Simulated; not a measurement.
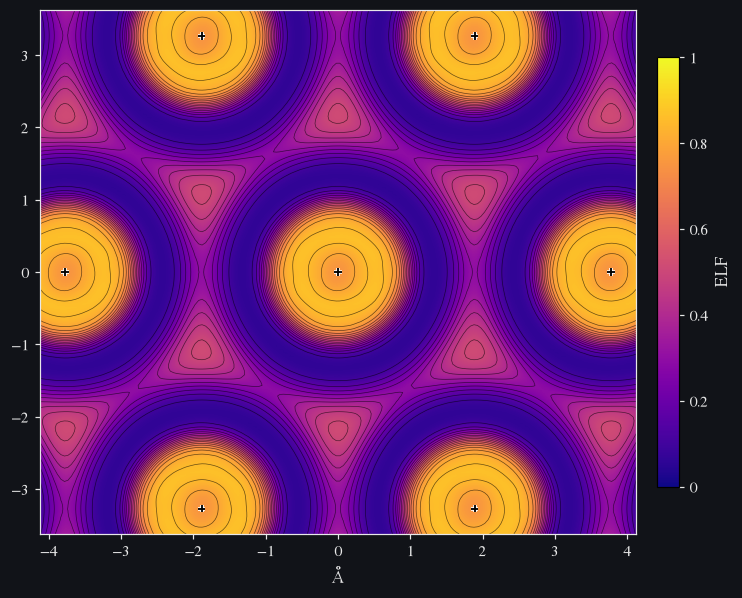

The electron localisation function on a plane through atoms (crosses mark nuclei in the plane).

Theory: DFT LDA, scalar-relativistic, plane waves, PAW.

Candidates:
A. Ca, a = 5.34 Å, b = 5.34 Å, c = 5.34 Å, α = 90.00°, β = 90.00°, γ = 90.00°. Space group Fm-3m.
B. TiAs, a = 3.57 Å, b = 3.57 Å, c = 11.86 Å, α = 90.00°, β = 90.00°, γ = 120.00°. Space group P6₃/mmc; computed without spin polarisation.
C. Ti2Te2P, a = 3.57 Å, b = 3.57 Å, c = 27.67 Å, α = 90.00°, β = 90.00°, γ = 120.00°. Space group R-3m; a structure from a database of computed crystals, not necessarily the ambient phase; computed without spin polarisation.

### Which candidate gave the map?

Candidate A: Ca on the (111) plane of the conventional cell, which holds Ca. Ca–Ca (3.78 Å): the ELF is about 0.30 at the midpoint; no localised pair shows between them.

Wall-clock times: LDA cell relaxation (5 atoms), 51 s on 2 threads of Arm Neoverse V1; LDA single point (2 runs), 6.8 to 97 s each on 1 to 2 threads of Arm Neoverse V2. The times give a sense of scale, and aren't a controlled comparison. The hosts were shared, and the program was a development build.
